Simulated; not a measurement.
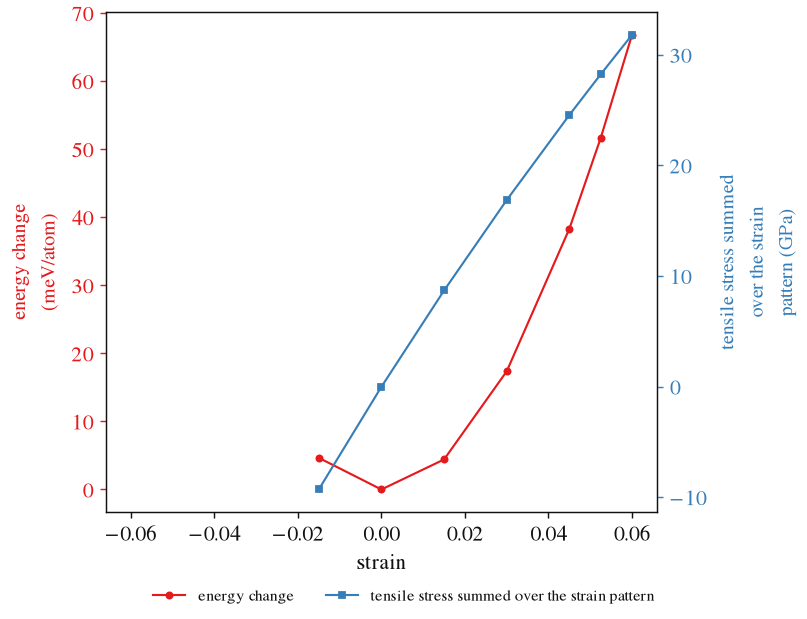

The picture above shows the energy change and tensile stress summed over the strain pattern against strain for HfO₂, space group Fm-3m (No. 225).

Structure:
```xyz
3
Lattice="0.0000 2.5292 2.5292 2.5292 0.0000 2.5292 2.5292 2.5292 0.0000" Properties=species:S:1:pos:R:3 pbc="T T T"
Hf    0.0000    0.0000    0.0000
O     1.2646    1.2646    1.2646
O     3.7937    3.7937    3.7937
```

How it was computed, with an electronic-structure code: homogeneous strain of a crystal along one Voigt pattern with engineering shear, fractional coordinates fixed, by plane-wave density functional theory with PAW datasets, free energies less that of the undisturbed cell; scalar-relativistic. Level: r2SCAN, no spin polarisation.

```tsv
setting	value
wave cutoff	500 eV
k mesh	8×8×8
occupations	Gaussian
smearing width	0.05 eV
k shift	(0, 0, 0) (mesh steps)
start	relaxed
strain pattern	(1, 0, 0, 0, 0, 0) (xx yy zz yz xz xy with engineering shear)
```

The points at strain −0.0600, −0.0450 and −0.0300 are left out of the plot. What values does the calculation give there?

```tsv
strain	energy change (meV/atom)	tensile stress summed over the strain pattern (GPa)
-0.0600	79.56	-41.3
-0.0450	43.73	-29.9
-0.0300	19.00	-19.2
```

Timing: 10 of the runs behind this (r2SCAN single point; inputs of 3 atoms) needed 6.4 to 11 s of wall time each (median 7.9 s), on 1 to 2 threads of Intel Xeon Platinum 8259CL (Skylake/Cascade Lake) or Intel Xeon at 2.5 GHz (Skylake/Cascade Lake). The hosts were shared, so the times are rough. The program was a development build.
